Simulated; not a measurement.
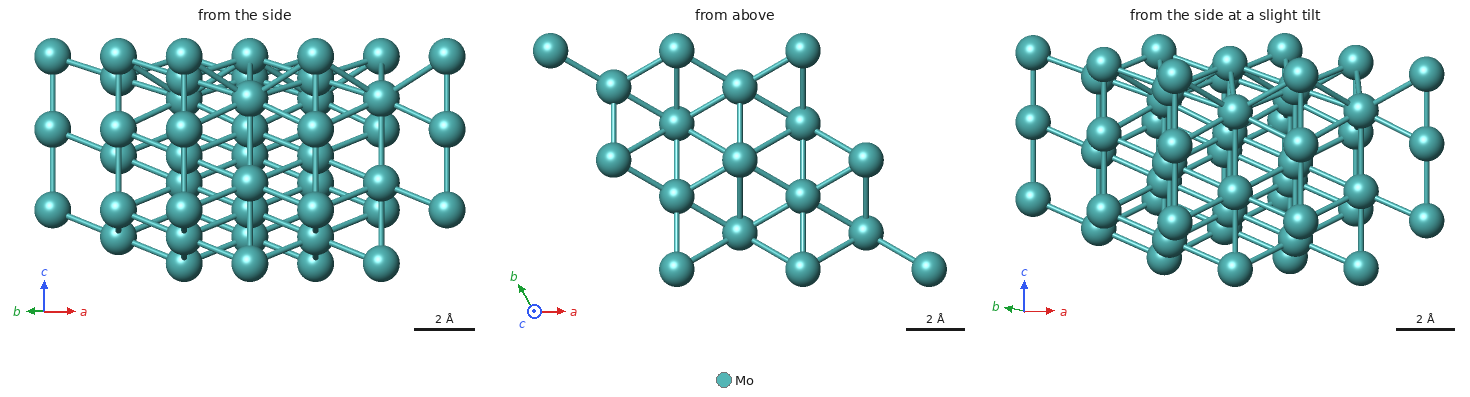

A ball-and-stick picture of a periodic slab, seen from the side, from above and from the side at a slight tilt. The surface normal points up in side views; the vacuum is left out. 2×2 cells are drawn in the plane, with atoms at the edges repeated.

The cell holds 9 Mo. The slab was cut from bulk Mo (Im-3m).

Q: Read the thickness off the scale bar.

A: About 7 Å from the lowest to the highest atom.

Q: Write the layer sequence, upper face first.

A: Nine planes: Mo / Mo / Mo / Mo / Mo / Mo / Mo / Mo / Mo.

Q: On which plane does the slab lie?

A: (1 1 1).

Level of theory and settings: unnamed code, DFT PBEsol, scalar-relativistic, plane waves, PAW, a basis cut at 420 eV, k-mesh 9×9×1, Gaussian smearing of 0.1 eV, no spin polarisation.

Q: What work functions does the calculation give?

A: 4.00 eV at the top and 3.78 eV at the bottom.

The cell started as a structure as deposited in the Crystallography Open Database, from which, or from its relaxed cell, a slab was cut. The atoms were relaxed in a fixed cell with the program, DFT PBEsol, scalar-relativistic, plane waves, PAW, but for four held in place.

Some atoms were held in place while the others relaxed, and force components of up to 2.2 eV/Å remain on the held ones.

Timing: a run of the PBEsol relaxation behind this (9 atoms in its input) took 58 s on 2 threads of Intel Xeon 6975P-C (Granite Rapids), with a peak memory of 0.87 GiB. Command: `dft run input.yaml --threads 2 --pin off --max-ram 5120MiB --backend cpu --events-out ev --progress --plain --runs-dir out`. The host was shared, so the time is rough. The program was a development build.
